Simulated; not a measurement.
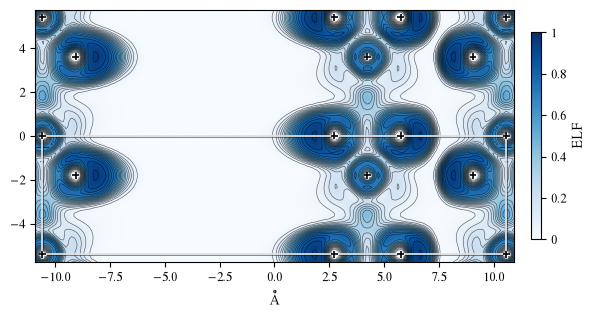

The ELF on a plane through atoms (crosses mark nuclei in the plane).

These are results of an electronic-structure code, Kohn-Sham DFT of a periodic cell, PBE, built-in PAW, not measurements.

Candidates:
A. MoWS4, a = 3.12 Å, b = 3.12 Å, c = 21.17 Å, α = 90.00°, β = 90.00°, γ = 120.00°. Space group P3m1; a structure from a database of computed crystals, not necessarily the ambient phase; not relaxed (largest force 1.5 eV/Å); computed pressure about 7 GPa in this cell.
B. Na2S, a = 4.66 Å, b = 4.66 Å, c = 6.64 Å, α = 90.00°, β = 90.00°, γ = 120.00°. Space group P1; a structure from a database of computed crystals, not necessarily the ambient phase; changed on purpose from its base cell (atoms moved at random by about 0.05 A).
C. SnO2, a = 4.00 Å, b = 4.00 Å, c = 5.85 Å, α = 109.98°, β = 109.98°, γ = 90.00°. Space group P1; a structure from a database of computed crystals, not necessarily the ambient phase; changed on purpose from its base cell (atoms moved at random by about 0.05 A); not relaxed (largest force 1.9 eV/Å); computed pressure about 6 GPa in this cell.

Question: Which system is this?

Answer: Candidate A: MoWS4 on the (110) plane of the conventional cell, which holds W, Mo and S. Mo–S (2.36 Å): the ELF peaks at about 0.85 in the valence shell of S, 0.8 Å from its nucleus, and is about 0.45 at the midpoint. W–S (2.36 Å): the ELF peaks at about 0.85 in the valence shell of S, 0.8 Å from its nucleus, and is about 0.50 at the midpoint.

Timing: 3 timed runs behind this (PBE single point; inputs of 6 atoms) took 8.9 to 50 s of wall time each, on 2 threads of various Intel Xeon processors. Launch command: `dft run input.yaml --threads 2 --pin off --max-ram 5120MiB --backend cpu --events-out ev --progress --plain --runs-dir out`. The hosts were shared, and the program was a development build.
